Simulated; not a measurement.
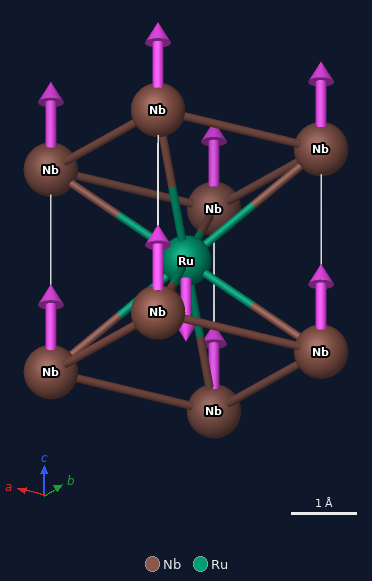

Normal modes of crystalline NbRu, at the zone centre. The optical levels lie at 145, 157 (×2) cm⁻¹. One mode is drawn. Displacements are drawn as pink arrows; their common scale and sign are arbitrary. The picture is a ball-and-stick view of the cell of the calculation, seen from a free direction.

Method: DFT PBEsol, scalar-relativistic, plane waves, PAW. Settings: plane-wave cutoff 420 eV; k-point mesh 14 × 14 × 12; occupations fermi dirac; smearing width 0.15 eV; no spin polarisation.

The frequencies depend somewhat on the k-mesh and the smearing.

> To which level does it belong?

The level at 145 cm⁻¹. This is the A₂u mode, the lowest optical level, infrared-active by symmetry. The Nb sublattice moves against the Ru sublattice, along c; the kinetic energy is shared as Nb 52 %, Ru 48 %. The crystal is a metal, so free carriers screen the infrared response.

A run of the PBEsol phonon calculation behind this took 90 s (wall time) on one thread of Arm Neoverse V2, with a peak memory of 1 GiB. The host was shared, so the time is rough. The program was a development build.
